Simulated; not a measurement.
B3As4O16: several calculations on one system

## 1. Relaxation

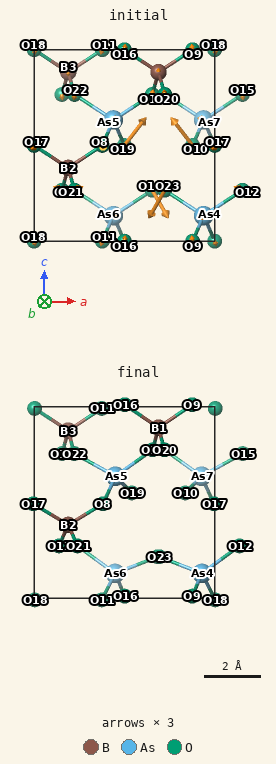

The structure of a defect cell of composition B₃As₄O₁₆ before (top) and after (bottom) a relaxation, at one scale. The orange arrows give the displacements, magnified 3 times.

A ball-and-stick model of the cell of the calculation (origin shifted), seen along the b axis.

Case: B vacancy after atom 2 has jumped, atoms relaxed.

The calculation used DFT PBE, scalar-relativistic, plane waves, PAW.

The input:
```yaml
crystal:
  lattice:
    - [4.5771726439, -4.5771726439, 0.0]
    - [-4.5771726439, -4.5771726439, 0.0]
    - [0.0, 0.0, -6.8624070255]
  atoms:
    - { symbol: B, position: [0.25, 0.25, 0.75] }
    - { symbol: B, position: [-0.25, 0.25, 0.25] }
    - { symbol: B, position: [0.75, 0.75, 0.75] }
    - { symbol: As, position: [0.5, 0.5, 0.0] }
    - { symbol: As, position: [0.0, 0.5, 0.5] }
    - { symbol: As, position: [0.0, 1.0, 0.0] }
    - { symbol: As, position: [0.5, 1.0, 0.5] }
    - { symbol: O, position: [0.9388885785, 0.2849174812, 0.3670095721] }
    - { symbol: O, position: [0.4388885785, 0.2849174812, 0.8670095721] }
    - { symbol: O, position: [0.4388885785, 0.7849174812, 0.3670095721] }
    - { symbol: O, position: [0.9388885785, 0.7849174812, 0.8670095721] }
    - { symbol: O, position: [0.7150825188, 0.4388885785, 0.1329904279] }
    - { symbol: O, position: [0.2150825188, 0.4388885785, 0.6329904279] }
    - { symbol: O, position: [0.2150825188, 0.9388885785, 0.1329904279] }
    - { symbol: O, position: [0.7150825188, 0.9388885785, 0.6329904279] }
    - { symbol: O, position: [0.0611114215, 0.2150825188, 0.8670095721] }
    - { symbol: O, position: [0.5611114215, 0.2150825188, 0.3670095721] }
    - { symbol: O, position: [0.5611114215, 0.7150825188, 0.8670095721] }
    - { symbol: O, position: [0.0611114215, 0.7150825188, 0.3670095721] }
    - { symbol: O, position: [0.2849174812, 0.0611114215, 0.6329904279] }
    - { symbol: O, position: [0.7849174812, 0.0611114215, 0.1329904279] }
    - { symbol: O, position: [0.7849174812, 0.5611114215, 0.6329904279] }
    - { symbol: O, position: [0.2849174812, 0.5611114215, 0.1329904279] }
basis:
  ecutwfc: 420
kpoints:
  mp_grid: { grid: [4, 4, 4] }
hamiltonian:
  xc: pbe
scf:
  occupations: { method: gaussian, width: 0.05 }
output:
  forces: true
  stress: true
  eigenvalues: true
  write_density: true
  write_potential: true
  elf: true
  volumetric_format: npy
relax:
  adjacent_minimum: "off"
  f_tol: 0.02
  max_steps: 50
```

Launched with:
```bash
dft run input.yaml --threads 4 --pin off --max-ram 9216MiB --backend cpu --events-out ev --progress --plain --runs-dir out
```

> What changed between the two?

After 8 accepted moves (10 points after the start) the energy has fallen by 0.790 eV per cell of the calculation. The largest force component goes from 0.76 to 0.0052 eV/Å. The line search rejected the trial steps at points 5, 9 of the run, counted from 0. The largest moves, 0.47 Å, are those of O10, O14, O19 and O23. O19 goes along [3 2 3]. By element the largest moves are O 0.47 Å, As 0.10 Å, B 0.05 Å. The cell stays as it was. Among the contacts that change: As4–O23 1.711 → 1.738 Å, B1–O13 1.480 → 1.458 Å, B2–O12 1.480 → 1.499 Å, As4–O12 1.711 → 1.729 Å. Among the angles between lasting bonds that change: O8–As5–O19 115.5° → 125.1°, O13–As5–O19 106.5° → 100.1°, B2–O8–As5 127.2° → 132.4°. Cost: 3.6 min on 4 threads of Arm Neoverse V2, with other jobs on the host, peak memory 1.2 GiB.

Limits of the set-up: the cell has an odd number of electrons but was run without spin polarisation; the periodic images lie only 6.5 Å apart, so the values are limited by the cell's size.

## 2. Relaxation

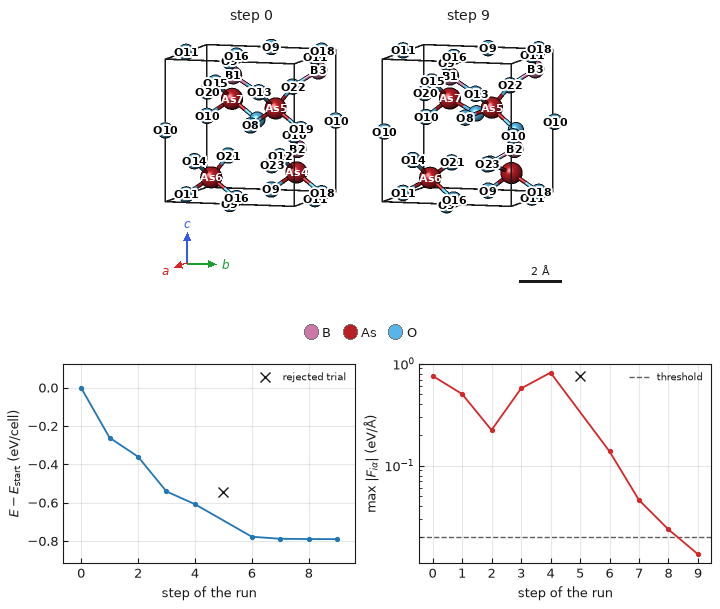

First and last geometry of a relaxation of a defect cell of composition B$_{3}$As$_{4}$O$_{16}$, with the history of the run. Style: ball-and-stick. Shown: the cell of the calculation (origin shifted), slightly off an axis.

Case: B vacancy, atoms relaxed.

These are results of an electronic-structure code, DFT PBE, scalar-relativistic, plane waves, PAW, not measurements.

Input file:
```yaml
crystal:
  lattice:
    - [4.5771726439, -4.5771726439, 0.0]
    - [-4.5771726439, -4.5771726439, 0.0]
    - [0.0, 0.0, -6.8624070255]
  atoms:
    - { symbol: B, position: [0.25, 0.25, 0.75] }
    - { symbol: B, position: [0.25, 0.75, 0.25] }
    - { symbol: B, position: [0.75, 0.75, 0.75] }
    - { symbol: As, position: [0.5, 0.5, 0.0] }
    - { symbol: As, position: [0.0, 0.5, 0.5] }
    - { symbol: As, position: [0.0, 1.0, 0.0] }
    - { symbol: As, position: [0.5, 1.0, 0.5] }
    - { symbol: O, position: [0.9388885785, 0.2849174812, 0.3670095721] }
    - { symbol: O, position: [0.4388885785, 0.2849174812, 0.8670095721] }
    - { symbol: O, position: [0.4388885785, 0.7849174812, 0.3670095721] }
    - { symbol: O, position: [0.9388885785, 0.7849174812, 0.8670095721] }
    - { symbol: O, position: [0.7150825188, 0.4388885785, 0.1329904279] }
    - { symbol: O, position: [0.2150825188, 0.4388885785, 0.6329904279] }
    - { symbol: O, position: [0.2150825188, 0.9388885785, 0.1329904279] }
    - { symbol: O, position: [0.7150825188, 0.9388885785, 0.6329904279] }
    - { symbol: O, position: [0.0611114215, 0.2150825188, 0.8670095721] }
    - { symbol: O, position: [0.5611114215, 0.2150825188, 0.3670095721] }
    - { symbol: O, position: [0.5611114215, 0.7150825188, 0.8670095721] }
    - { symbol: O, position: [0.0611114215, 0.7150825188, 0.3670095721] }
    - { symbol: O, position: [0.2849174812, 0.0611114215, 0.6329904279] }
    - { symbol: O, position: [0.7849174812, 0.0611114215, 0.1329904279] }
    - { symbol: O, position: [0.7849174812, 0.5611114215, 0.6329904279] }
    - { symbol: O, position: [0.2849174812, 0.5611114215, 0.1329904279] }
basis:
  ecutwfc: 420
kpoints:
  mp_grid: { grid: [4, 4, 4] }
hamiltonian:
  xc: pbe
scf:
  occupations: { method: gaussian, width: 0.05 }
output:
  forces: true
  stress: true
  eigenvalues: true
relax:
  adjacent_minimum: "off"
  f_tol: 0.02
  max_steps: 50
```

Run as
```bash
dft run input.yaml --threads 4 --pin off --max-ram 9216MiB --backend cpu --events-out ev --progress --plain --runs-dir out
```

### Did the run converge, and what did it change?

It converged. After 8 accepted moves (9 points after the start) the energy has fallen by 0.790 eV per cell of the calculation. Largest force component: 0.76 eV/Å at the start, 0.013 eV/Å at the end. The line search rejected the trial step at point 5 of the run, counted from 0. The largest moves, 0.47 Å, are those of O8, O12, O17 and O21. O8 goes along [−3 −2 3]. By element the largest moves are O 0.47 Å, As 0.10 Å, B 0.05 Å. The cell doesn't change. Near-neighbour distances that change, for instance: As4–O12 1.711 → 1.739 Å, B1–O16 1.480 → 1.458 Å, B2–O10 1.480 → 1.500 Å, As4–O23 1.711 → 1.729 Å. Bond angles that change, for instance: O8–As5–O19 115.5° → 125.1°, O8–As5–O22 106.5° → 100.1°, O10–B2–O19 114.3° → 119.6°.

```json
{"step": "0", "E − E(0), meV/atom": "0.00", "largest force component, eV/Å": "0.7607", "note": ""}
{"step": "1", "E − E(0), meV/atom": "-11.32", "largest force component, eV/Å": "0.5052", "note": ""}
{"step": "2", "E − E(0), meV/atom": "-15.64", "largest force component, eV/Å": "0.2233", "note": ""}
{"step": "3", "E − E(0), meV/atom": "-23.52", "largest force component, eV/Å": "0.5716", "note": ""}
{"step": "4", "E − E(0), meV/atom": "-26.41", "largest force component, eV/Å": "0.8184", "note": ""}
{"step": "5", "E − E(0), meV/atom": "-23.66", "largest force component, eV/Å": "0.7505", "note": "rejected"}
{"step": "6", "E − E(0), meV/atom": "-33.79", "largest force component, eV/Å": "0.1380", "note": ""}
{"step": "7", "E − E(0), meV/atom": "-34.26", "largest force component, eV/Å": "0.0459", "note": ""}
{"step": "8", "E − E(0), meV/atom": "-34.32", "largest force component, eV/Å": "0.0236", "note": ""}
{"step": "9", "E − E(0), meV/atom": "-34.33", "largest force component, eV/Å": "0.0135", "note": ""}
```

Limits of the set-up: the cell has an odd number of electrons but was run without spin polarisation; the periodic images lie only 6.5 Å apart, so the values are limited by the cell's size.

## 3. Vacancy jump

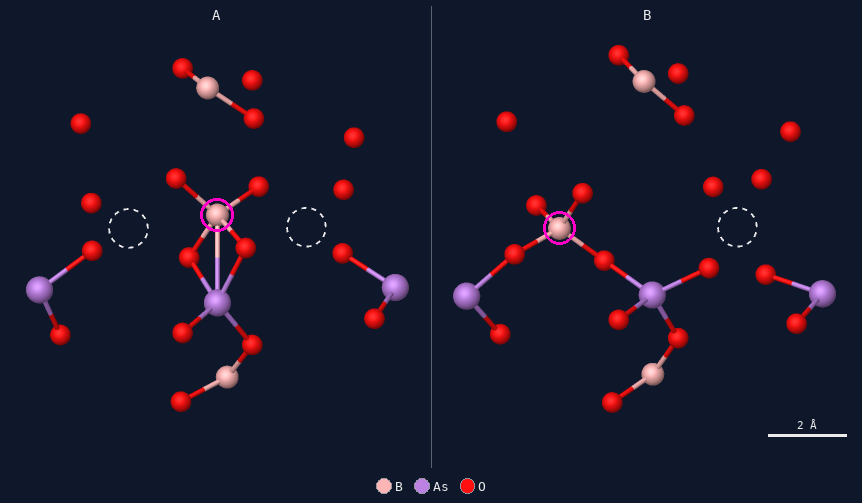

A vacancy jump of boron in BAsO4 (I-4 phase), in a neutral cell with 23 atoms, whose images lie 6.5 Å apart. One frame is the relaxed vacancy; in the other the neighbouring B atom (ringed) was set half-way along its jump of 4.58 Å and all atoms were relaxed in the symmetry of that start. Dashed circles mark empty sites. A ball-and-stick model of the slice 3.8 Å thick through the jump, out to 5.1 Å from its middle, seen across the jump.

All numbers below come from DFT PBE, scalar-relativistic, plane waves, PAW. (plane-wave cutoff 420 eV; k-point mesh 4 × 4 × 4; occupations gaussian; smearing width 0.05 eV; no spin polarisation; atoms relaxed in a fixed cell; force threshold 0.02 eV/Å).

Which frame is the half-way one, and how far apart are the two in energy?

Answer. Frame A is the half-way start after relaxation. It lies 4.89 eV above the relaxed vacancy. The atom stays half-way, bowed 0.33 Å off the straight line. The symmetry of the start was kept and can hold it there, so for a path with one hump at the middle this is the barrier or an upper bound to it. There it has 4 O as nearest neighbours, the closest at 1.52 Å. Both cells are metallic on the mesh.

Limits of the set-up: the cell has an odd number of electrons but was run without spin polarisation; the periodic images lie only 6.5 Å apart, so the values are limited by the cell's size.
